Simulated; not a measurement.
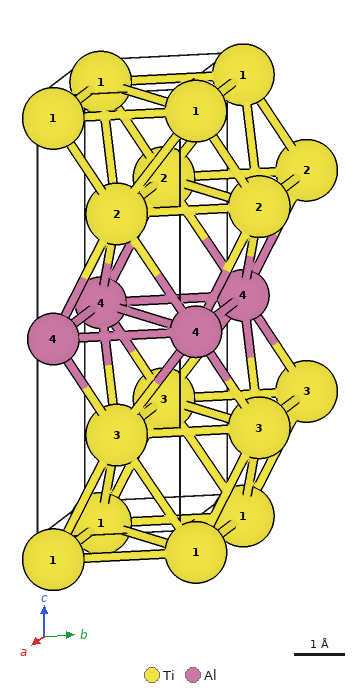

Reference structure: a symmetric starting cell of Ti₃Al. Style: ball-and-stick. Shown: the cell of the calculation, repeated 2 × 2 × 1 with one cell outlined, slightly off an axis.

Computed with an electronic-structure code, DFT PBEsol, scalar-relativistic, plane waves, PAW. Settings: plane-wave cutoff 420 eV; k-point mesh 18 × 18 × 6; occupations gaussian; smearing width 0.1 eV; no spin polarisation.

Now this is done to it. The cell is strained by +3.4 % along c and −2.6 % across it (volume −1.8 %) and the Ti atoms are displaced by 0.22 Å relative to the cell: Ti2 0.22 Å along +c. No relaxation follows. The starting cell wasn't computed here and needn't be at equilibrium, so the pressure needn't be due to the change alone.

The input:
```yaml
crystal:
  lattice:
    - [2.8527727945, 0.0, 0.0]
    - [-1.4263863972, 2.4705737113, 0.0]
    - [0.0, 0.0, 9.5443024345]
  atoms:
    - { symbol: Ti, position: [0.66666667, 0.33333333, 0.0] }
    - { symbol: Ti, position: [0.33333333, 0.66666667, 0.7735859479] }
    - { symbol: Ti, position: [0.33333333, 0.66666667, 0.2264140521] }
    - { symbol: Al, position: [0.66666667, 0.33333333, 0.5] }
basis:
  ecutwfc: 420
kpoints:
  mp_grid: { grid: [18, 18, 6] }
hamiltonian:
  xc: pbesol
scf:
  occupations: { method: gaussian, width: 0.1 }
output:
  forces: true
  stress: true
  eigenvalues: true
```

Q: Predict the response.

A: Near-neighbour distances before and after: Al–Ti 2.864 → 3.087 Å, Ti–Ti 2.855 → 2.717 Å, Ti–Ti 2.928 → 2.853 Å, Al–Al 2.928 → 2.853 Å. The space group stays P-6m2 (No. 187). The pressure is 1.2 GPa (not all of it need come from the change, since the unchanged cell can be under pressure at this level too). The principal stresses (compression positive) are −4.8 GPa along c and 4.3 GPa across it. The largest forces, 1.5 eV/Å, act on Ti2 and Ti3; on Ti3 it points along +c. The forces point straight back along the displacements (cosine −1.00).

The changed structure in the same view:

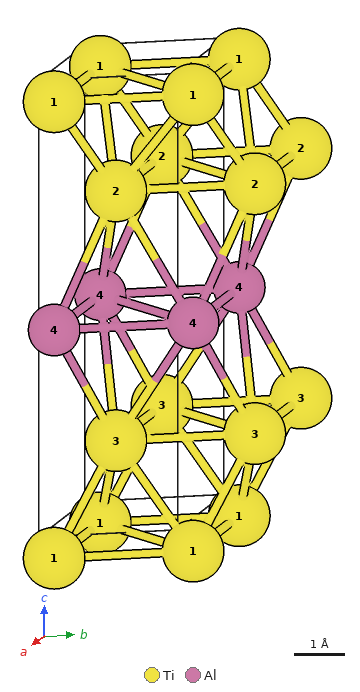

The PBEsol single point behind this (4 atoms in its input) took 32 s of wall time on one thread (processor not recorded). The program was a development build.
